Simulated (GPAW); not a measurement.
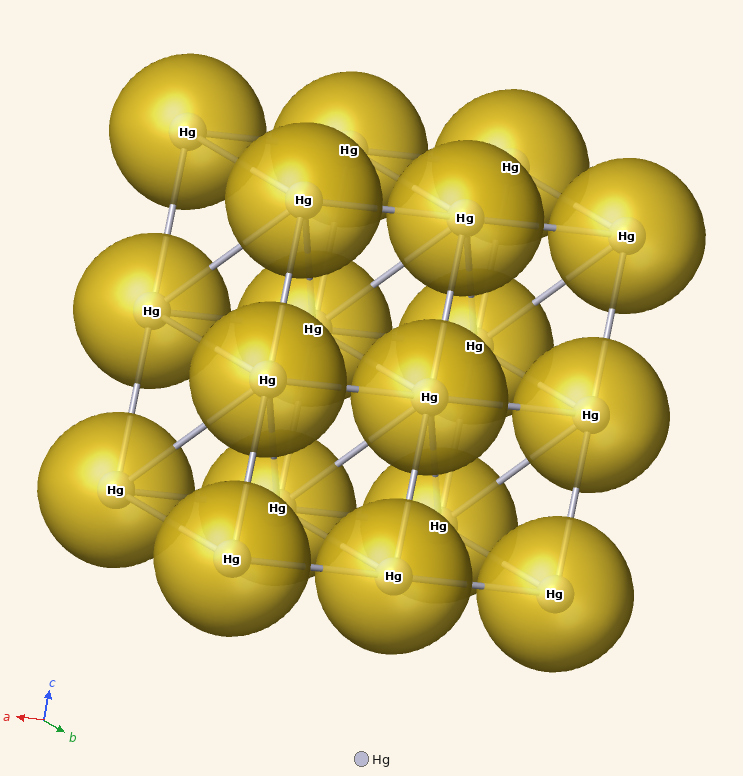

Figure 1: Hg. Isosurface of the valence charge density (pseudo) at 0.15 e/Å³ (yellow), seen at an oblique angle. Sticks mark near contacts.

Space group P-1; a cell that goes back to a database of computed crystals (as listed there, or changed since), not necessarily the ambient phase; computed pressure about −3 GPa in this cell.

Computed with GPAW 26.7.0, Kohn-Sham DFT of a periodic cell, PBEsol, PAW data sets made by gpaw-setup for the functional.

```
Hg
1.0
    -1.97851    2.07028   -1.68639
    -1.99615   -2.03516    1.74698
     1.94339    2.20560    1.88212
Hg
1
Direct
  0.00000 0.00000 0.00000
```

Question: What does this surface tell about the bonding?

Answer: At this value the density breaks into separate islands; it holds about 90 % of the electrons treated as valence. It bridges none of the near contacts. It is pinched off along the sampled Hg–Hg (3.32 Å), Hg–Hg (3.49 Å) and Hg–Hg (3.59 Å) contacts. On the grid the lowest density along these lines, outside the cores, is 0.13 e/Å³ (Hg–Hg, 3.32 Å), 0.09 e/Å³ (Hg–Hg, 3.49 Å) and 0.08 e/Å³ (Hg–Hg, 3.59 Å).

The PBEsol band structure behind this needed 78 s of wall time on one thread of Intel Xeon at 2.6 GHz (Ice Lake). The host was shared with other jobs, which can slow a run.
